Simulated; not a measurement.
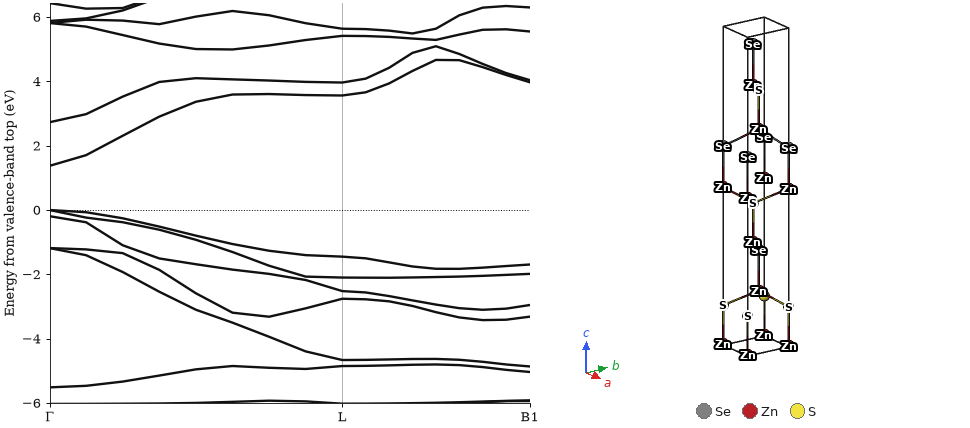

Band structure, beside the structure. Energies are counted from the top of the valence band.

Input of the run:

```yaml
crystal:
  lattice:
    - [1.9537496344, 1.1279978773, 6.383653157]
    - [-1.9537496344, 1.1279978773, 6.383653157]
    - [0.0, -2.2559957547, 6.383653157]
  atoms:
    - { symbol: Se, position: [0.62452694, 0.62452694, 0.62452694] }
    - { symbol: Zn, position: [0.49637739, 0.49637739, 0.49637739] }
    - { symbol: Zn, position: [0.00374386, 0.00374386, 0.00374386] }
    - { symbol: S, position: [0.12535081, 0.12535081, 0.12535081] }
kpoints:
  mp_grid: { grid: [8, 8, 8] }
  band_path:
    path:
      - [0.0, 0.0, 0.0]
      - [0.5, 0.0, 0.0]
      - [0.5, 0.1874821616, -0.1874821616]
    npoints: 8
scf:
  occupations: { method: fermi_dirac, width: 0.05 }
hamiltonian:
  xc: pbesol
  pseudopotentials: { kind: all_electron, lapw: { basis_error: 0.002 } }
output:
  forces: true
  stress: true
  eigenvalues: true
```

System: Zn$_{2}$SeS, space group R3m (No. 160), 4 atoms in the primitive cell.

Computed with an electronic-structure code: PBEsol, all-electron LAPW, no spin polarisation, no spin-orbit coupling, 8×8×8 k mesh, Fermi-Dirac smearing of 0.05 eV.

Q: What does the band structure say about the gap?

A: The material is gapped. The gap along this path is 1.37 eV and direct: both edges lie at Γ.

Q: What are the direct gaps at L, B1 and Γ?

A: The direct gaps are 5.01 eV at L, 5.67 eV at B1 and 1.37 eV at Γ.

Q: How many bands meet at the valence-band top?

A: Two bands meet at the valence-band top at Γ: it is doubly degenerate (spin aside). The next level lies only 0.19 eV lower.

Q: How much do the top valence band and the lowest conduction band disperse along the path?

A: The top valence band spans 1.8 eV and the lowest conduction band 3.3 eV.

Spin-orbit coupling is left out, which matters for Se. LDA, GGA and most meta-GGA functionals understate gaps. The cell comes from a database of computed structures, and whether it is the stable form of this composition wasn't checked. In reduced coordinates of the cell that was run, L is (0.5, 0, 0) and B1 is (0.5, 0.187, −0.187).

Time and hardware: the PBEsol band structure behind this (4 atoms in its input) needed 88 s on 2 threads of Arm Neoverse V1, with a peak memory of 0.67 GiB. Command: `dft run input.yaml --threads 2 --pin off --max-ram 8192MiB --backend cpu --events-out ev --progress --plain --runs-dir out`. The host was shared, so the time is rough. The program was a development build.
